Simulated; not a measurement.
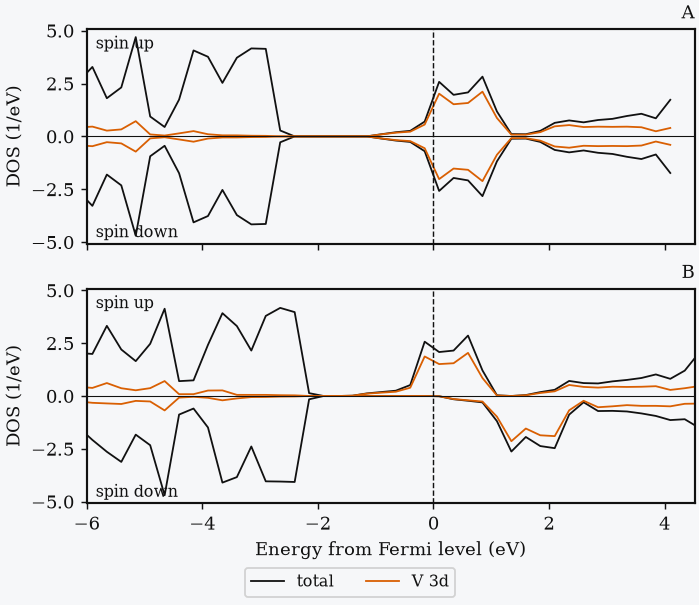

Spin-resolved densities of states of Sr2VO4, space group I4/mmm, 7 atoms in the cell, a database entry, rescaled, in two magnetic states on the same cell (spin down negative; each from its own Fermi level; a run without spin polarisation is drawn as two equal halves). Level of theory: DFT with r2SCAN, PAW plane waves, spin-polarised, 5×5×7 k mesh, 500 eV cutoff.

Which panel is which state: non-magnetic and ferromagnetic?

Answer. A is non-magnetic (metal); B is ferromagnetic (net moment 1.0 μB, local moments 1.2 μB in all, half-metal). Unequal spin channels mark a net moment; equal ones mean that moments cancel or are absent.

Which of these states is lowest in energy?

Answer. The ferromagnetic one; the non-magnetic state lies 21 meV an atom higher. Other orders weren't compared here.

Of two timed runs behind this (inputs of 7 atoms), the shorter took 80 s of wall time and the longer 3.3 min, on one thread (processor not recorded). The program was a development build.
